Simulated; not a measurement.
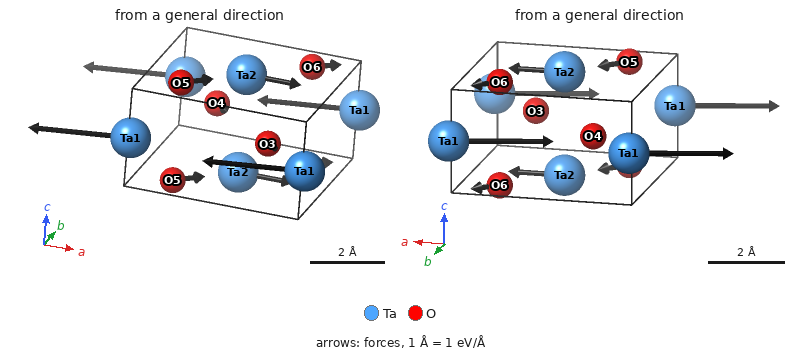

Spheres-only drawing of the structure, looking from two general directions. The edges of the simulation cell are marked. The arrows are the computed forces on the atoms.

System: TaO$_{2}$. Setup: unnamed code, DFT PBEsol, scalar-relativistic, plane waves, PAW; wavefunction cutoff 420 eV, k-point mesh 10×10×16, Gaussian smearing of 0.15 eV, no spin polarisation.

Would an optimiser stop at this geometry?

No. The atoms still feel forces of up to about 2.3 eV/Å, far above a usual threshold of 0.01 to 0.03 eV/Å.

Which atom is furthest from force balance?

Ta1, about 2.3 eV/Å.

The model was built from a structure listed in the Materials Project. The cell was then strained or its atoms displaced on purpose. It went into a calculation with the program.

The PBEsol single point behind this (6 atoms in its input) took 66 s (wall time) on one thread of Intel Xeon 6975P-C (Granite Rapids), with a peak memory of 0.96 GiB. The host was shared, so the time is rough. The program was a development build.
